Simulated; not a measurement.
## SiO$_{2}$: one change and its effect

System: SiO$_{2}$ (Fddd, 12 atoms in the cell).
Method of the first run: Kohn-Sham DFT of a periodic cell, r2SCAN, built-in PAW, no spin polarisation.

The structure derives from a Materials Project entry. Text and figures count atoms from 1; the logs count them from 0 in places.

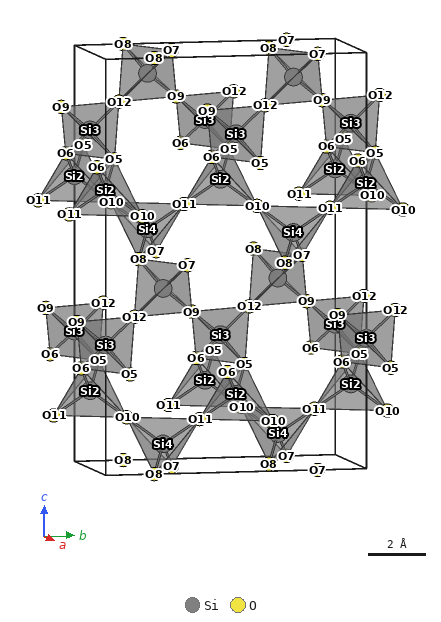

The structure as given in the input (polyhedral view of the cell 4 times as large as that of the calculation, set on its symmetry axes, seen slightly off an axis; polyhedra are completed across the faces of the cell; atoms are numbered from 1 in the order of the input). An atom can appear more than once, as a periodic image.

Input file, the first run:
```yaml
crystal:
  lattice:
    - [0.0, 4.71625711, 7.3627753715]
    - [2.3595806657, 0.0, 7.3627753715]
    - [2.3595806657, 4.71625711, 0.0]
  atoms:
    - { symbol: Si, position: [0.93676892, 0.93676892, 0.56323108] }
    - { symbol: Si, position: [0.68676892, 0.68676892, 0.31323108] }
    - { symbol: Si, position: [0.31323108, 0.31323108, 0.68676892] }
    - { symbol: Si, position: [0.56323108, 0.56323108, 0.93676892] }
    - { symbol: O, position: [0.0634396, 0.4365604, 0.0634396] }
    - { symbol: O, position: [0.4365604, 0.0634396, 0.4365604] }
    - { symbol: O, position: [0.8134396, 0.1865604, 0.8134396] }
    - { symbol: O, position: [0.1865604, 0.8134396, 0.1865604] }
    - { symbol: O, position: [0.125, 0.625, 0.625] }
    - { symbol: O, position: [0.625, 0.625, 0.625] }
    - { symbol: O, position: [0.625, 0.625, 0.125] }
    - { symbol: O, position: [0.625, 0.125, 0.625] }
hamiltonian:
  xc: r2scan
  pseudopotentials: { kind: paw }
kpoints:
  mp_grid: { grid: [7, 7, 7] }
scf:
  occupations: { method: fermi_dirac, width: 0.05 }
output:
  forces: true
  stress: true
  eigenvalues: true
relax:
  f_tol: 0.01
  max_steps: 40
  cell: { stress_tol: 0.05 }
```

Command:
```bash
dft run input.yaml --threads 4 --pin off --max-ram 11264MiB --backend cpu --events-out ev --progress --plain --runs-dir out
```

Hardware: 4 threads of Arm Neoverse V2, 24 GiB of memory available, shared host.

Output, shortened to warnings, some set-up lines, iterations and results (the first run):
```
Basis set: ecut = 500 eV, 4155 PW (Γ), exchange–correlation on 256×240×160 points (64 copies of the dense FFT grid, shifted against one another)
Symmetry: 8 space group operations
k-points: 64 of 343
Initial density: superposition of atomic densities (neutral atoms: chi_scale 0, normalization atom), corrected by the library's trained network
[...]
SCF iter   1: F=—  HF=-7119.871893 eV  |F-HF|=—  |Δ(HF+E_count)|=         —  Δρ=6.48e-3  dr2=6.70e-2  dr2_τ=1.05e0  ethr=1.77e-3  ⟨swp⟩=6.7  Hψ=14744  notcnv=0  defer=113
SCF iter   2: F=—  HF=-7120.213214 eV  |F-HF|=—  |Δ(HF+E_count)|=   3.41e-1  Δρ=4.46e-3  dr2=2.26e-2  dr2_τ=1.47e-3  ethr=1.05e-4  ⟨swp⟩=3.0  Hψ=6218  notcnv=0  defer=329
SCF iter   3: F=—  HF=-7120.209641 eV  |F-HF|=—  |Δ(HF+E_count)|=   3.57e-3  Δρ=5.14e-4  dr2=1.74e-4  dr2_τ=1.96e-4  ethr=3.54e-5  ⟨swp⟩=2.0  Hψ=4456  notcnv=0  defer=329
SCF iter   4: F=—  HF=-7120.209785 eV  |F-HF|=—  |Δ(HF+E_count)|=   1.44e-4  Δρ=2.09e-4  dr2=3.94e-5  dr2_τ=4.23e-6  ethr=2.72e-7  ⟨swp⟩=2.0  Hψ=4535  notcnv=0  defer=329
SCF iter   5: F=—  HF=-7120.209852 eV  |F-HF|=—  |Δ(HF+E_count)|=   6.69e-5  Δρ=1.10e-4  dr2=1.45e-5  dr2_τ=1.95e-6  ethr=6.16e-8  ⟨swp⟩=2.0  Hψ=4480  notcnv=0  defer=329
[... 19 lines ...]
SCF iter   2: F=—  HF=-7120.210215 eV  |F-HF|=—  |Δ(HF+E_count)|=   5.91e-5  Δρ=9.39e-6  dr2=8.64e-9  dr2_τ=7.48e-8  ethr=1.07e-10  ⟨swp⟩=2.5  Hψ=5034  notcnv=0
SCF iter   3: F=—  HF=-7120.210214 eV  |F-HF|=—  |Δ(HF+E_count)|=   1.12e-6  Δρ=3.43e-6  dr2=1.15e-9  dr2_τ=9.97e-9  ethr=1.35e-11  ⟨swp⟩=2.0  Hψ=4243  notcnv=0
SCF iter   4: F=-7120.210214 eV  HF=-7120.210214 eV  |F-HF|=6.08e-10  |Δ(HF+E_count)|=   1.68e-7  Δρ=2.78e-7  dr2=4.32e-11  dr2_τ=4.30e-11  ethr=1.00e-12  ⟨swp⟩=5.6  Hψ=13442 …
SCF 4 converged in 4 iterations: F = -7120.210214 eV  dr2 = 4.32e-11
relax step   4: F+E_penalty+E_count = -7120.21021371 eV  Δ(F+E_penalty+E_count) = +2.553e-5 eV  max|allowed force component| = 7.004e-3 eV/Å  Δτ_max = 0.0000 Å  P = +0.000 …
basis re-selected at this cell: Δ(F+E_penalty+E_count) = +2.553e-5 eV, ΔP = -0.000 GPa vs the last step (what re-selecting the basis moved, of the pressure what is left beyond the Pulay correction that the steps carried, after the strain that the cell walked since its last selection, with what the …
SCF converged after 4 iterations
Free energy (F): -7120.210214 eV
Harris-Foulkes:  -7120.210214 eV  (|F-HF|=6.08e-10)
Internal energy: -7120.210214 eV  (E = F + TS)
E sigma→0 (E₀):  -7120.210214 eV
Fermi energy:    4.620386 eV
--- Per-component energies (eV) ---
  E_band       = -372.589990
  E_kinetic    = 1621.070789
  E_local      = -4270.354601  (includes V_loc(G=0)·N_el)
  E_nonlocal   = 471.980933
  E_hartree    = 1557.873287
  E_xc         = -800.047145
  E_vxc        = -1059.146853  (∫ρ·V_xc dr)
  E_paw        = -3367.957851  (= ΣΔE_a)
  E_vpaw       = -318.675602  (= ΣTr[D̂ρ^β])
  E_aug_tail   = 0.008248  (compensation charges beyond the density's cutoff)
  E_vtau       = 66.780410  (kinetic-family band-sum trace: ∫τ·v_τ [+ j·A + Jᵃ·Aᵃ] dr)
  E_ewald      = -2332.222615
  E_core_change = -0.561259  (= ΣΔE_core)
  E_smearing   = -0.000000  (= −TS)
  E_closure    = -0.000000  (closes the sum)
  Σ components = -7120.210214   (vs F -7120.210214, Δ=0.00e0)
--- Forces (eV/Å), atoms counted from 1 ---
  atom   1  Si    -0.00000000    -0.00000000    -0.00700371
  atom   2  Si     0.00000000     0.00000000    -0.00700371
  atom   3  Si     0.00000000     0.00000000     0.00700371
  atom   4  Si    -0.00000000    -0.00000000     0.00700371
  atom   5  O      0.00000000     0.00588238    -0.00000000
  atom   6  O      0.00000000    -0.00588238    -0.00000000
  atom   7  O     -0.00000000     0.00588238     0.00000000
  atom   8  O      0.00000000    -0.00588238     0.00000000
  atom   9  O     -0.00000000     0.00000000     0.00000000
  atom  10  O      0.00000000    -0.00000000     0.00000000
  atom  11  O      0.00000000     0.00000000    -0.00000000
  atom  12  O      0.00000000     0.00000000     0.00000000
  max |Σ_I F_I| component: 8.67e-19 eV/Å
--- Stress (GPa, compression-positive) ---
       -0.001830       0.000000      -0.000000
        0.000000       0.011010      -0.000000
       -0.000000      -0.000000      -0.008522
  P = ⅓ Tr σ = 0.0002 GPa (0.002 kbar)
[...]
```

The second run used a changed input.

The two runs side by side:

| quantity | the first run | the second run |
| --- | --- | --- |
| outcome | converged | converged |
| free energy per atom (eV) | −593.3509 | −574.2228 |
| gap on the mesh (eV) | 6.40 | 5.60 |
| pressure (GPa) | 0.00 | −0.01 |
| volume per atom (Å³) | 13.65 | 13.50 |
| largest force (eV/Å) | 0.007 | 0.000 |
| SCF iterations | 21 | 33 |
| irreducible k-points | 64 | 64 |
| wall time (shared host) | 68 s | 54 s |

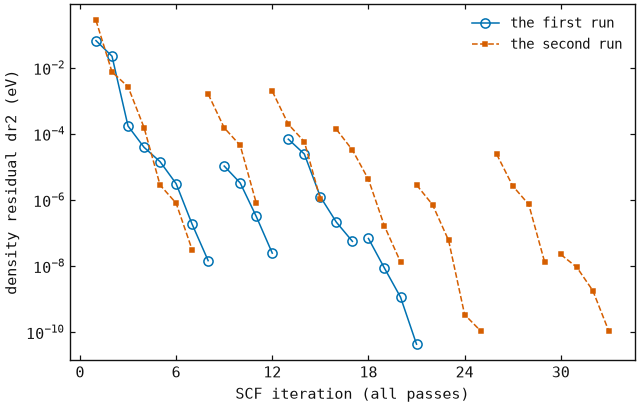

Convergence of the two runs: density residual dr2 against the SCF iteration. A break in a curve parts two SCF passes. The first run takes 21 iterations in all, and the second run takes 33.

What was changed in the input?

The change (lines with − go, lines with + come):
```diff
-  xc: r2scan
+  xc: lda
```

The total energies belong to different methods, so their difference says nothing on which is more stable or more accurate. The gap on the mesh goes from 6.40 to 5.60 eV. The volume per atom goes from 13.65 to 13.50 Å³. The functional changes from r2SCAN to LDA. The SCF takes 33 iterations over all geometry steps against 21. The default cutoff goes from 500 to 420 eV with the change.

Output, shortened to warnings, some set-up lines, iterations and results (the second run):
```
Basis set: ecut = 420 eV, 3169 PW (Γ)
Symmetry: 8 space group operations
k-points: 64 of 343
Initial density: superposition of atomic densities (neutral atoms: chi_scale 0, normalization atom), corrected by the library's trained network
[...]
SCF iter   1: F=—  HF=-6890.744589 eV  |F-HF|=—  |Δ(HF+E_count)|=         —  Δρ=1.36e-2  dr2=2.75e-1  ethr=1.77e-3  ⟨swp⟩=6.9  Hψ=14891  notcnv=0  defer=112
SCF iter   2: F=—  HF=-6890.666697 eV  |F-HF|=—  |Δ(HF+E_count)|=   7.79e-2  Δρ=3.62e-3  dr2=7.54e-3  ethr=4.30e-4  ⟨swp⟩=2.2  Hψ=5293  notcnv=0  defer=327
SCF iter   3: F=—  HF=-6890.664712 eV  |F-HF|=—  |Δ(HF+E_count)|=   1.99e-3  Δρ=1.64e-3  dr2=2.70e-3  ethr=1.18e-5  ⟨swp⟩=2.3  Hψ=4149  notcnv=0  defer=327
SCF iter   4: F=—  HF=-6890.663975 eV  |F-HF|=—  |Δ(HF+E_count)|=   7.37e-4  Δρ=3.06e-4  dr2=1.56e-4  ethr=4.22e-6  ⟨swp⟩=1.0  Hψ=2489  notcnv=0  defer=327
SCF iter   5: F=—  HF=-6890.663979 eV  |F-HF|=—  |Δ(HF+E_count)|=   3.51e-6  Δρ=4.03e-5  dr2=2.84e-6  ethr=2.44e-7  ⟨swp⟩=2.0  Hψ=4027  notcnv=0  defer=327
[... 37 lines ...]
SCF iter   2: F=—  HF=-6890.673311 eV  |F-HF|=—  |Δ(HF+E_count)|=   1.41e-5  Δρ=3.52e-6  dr2=9.20e-9  ethr=3.52e-11  ⟨swp⟩=3.0  Hψ=5649  notcnv=0
SCF iter   3: F=—  HF=-6890.673311 eV  |F-HF|=—  |Δ(HF+E_count)|=   2.09e-9  Δρ=1.43e-6  dr2=1.80e-9  ethr=1.44e-11  ⟨swp⟩=2.0  Hψ=4494  notcnv=0
SCF iter   4: F=-6890.673311 eV  HF=-6890.673311 eV  |F-HF|=3.27e-11  |Δ(HF+E_count)|=   1.00e-9  Δρ=3.10e-7  dr2=1.06e-10  ethr=1.00e-12  ⟨swp⟩=5.6  Hψ=13194  notcnv=0
SCF 7 converged in 4 iterations: F = -6890.673311 eV  dr2 = 1.06e-10
relax step   7: F+E_penalty+E_count = -6890.67331148 eV  Δ(F+E_penalty+E_count) = +4.883e-4 eV  max|allowed force component| = 2.246e-4 eV/Å  Δτ_max = 0.0000 Å  P = -0.005 …
basis re-selected at this cell: Δ(F+E_penalty+E_count) = +4.883e-4 eV, ΔP = -0.003 GPa vs the last step (what re-selecting the basis moved, of the pressure what is left beyond the Pulay correction that the steps carried, after the strain that the cell walked since its last selection, with what the …
SCF converged after 4 iterations
Free energy (F): -6890.673311 eV
Harris-Foulkes:  -6890.673311 eV  (|F-HF|=3.27e-11)
Internal energy: -6890.673311 eV  (E = F + TS)
E sigma→0 (E₀):  -6890.673311 eV
Fermi energy:    4.431571 eV
--- Per-component energies (eV) ---
  E_band       = -338.760753
  E_kinetic    = 1603.818109
  E_local      = -4249.266198  (includes V_loc(G=0)·N_el)
  E_nonlocal   = 502.563098
  E_hartree    = 1531.311397
  E_xc         = -803.054360
  E_vxc        = -939.758329  (∫ρ·V_xc dr)
  E_paw        = -3132.865065  (= ΣΔE_a)
  E_vpaw       = -318.761512  (= ΣTr[D̂ρ^β])
  E_aug_tail   = 0.021342  (compensation charges beyond the density's cutoff)
  E_ewald      = -2344.314330
  E_core_change = 1.112695  (= ΣΔE_core)
  E_smearing   = -0.000000  (= −TS)
  E_closure    = -0.000000  (closes the sum)
  Σ components = -6890.673311   (vs F -6890.673311, Δ=0.00e0)
--- Forces (eV/Å), atoms counted from 1 ---
  atom   1  Si    -0.00000000     0.00000000     0.00022456
  atom   2  Si     0.00000000    -0.00000000     0.00022456
  atom   3  Si     0.00000000    -0.00000000    -0.00022456
  atom   4  Si    -0.00000000     0.00000000    -0.00022456
  atom   5  O     -0.00000000    -0.00010967     0.00000000
  atom   6  O      0.00000000     0.00010967    -0.00000000
  atom   7  O     -0.00000000    -0.00010967     0.00000000
  atom   8  O      0.00000000     0.00010967     0.00000000
  atom   9  O      0.00000000    -0.00000000     0.00000000
  atom  10  O      0.00000000     0.00000000    -0.00000000
  atom  11  O     -0.00000000    -0.00000000     0.00000000
  atom  12  O      0.00000000    -0.00000000     0.00000000
  max |Σ_I F_I| component: 4.34e-19 eV/Å
--- Stress (GPa, compression-positive) ---
       -0.009771       0.000000      -0.000000
        0.000000      -0.005899      -0.000000
       -0.000000      -0.000000      -0.000266
  P = ⅓ Tr σ = -0.0053 GPa (-0.053 kbar)
--- Relaxed structure (5 steps of the walk, 5 accepted, 2 SCFs on fresh bases) ---
[...]
```
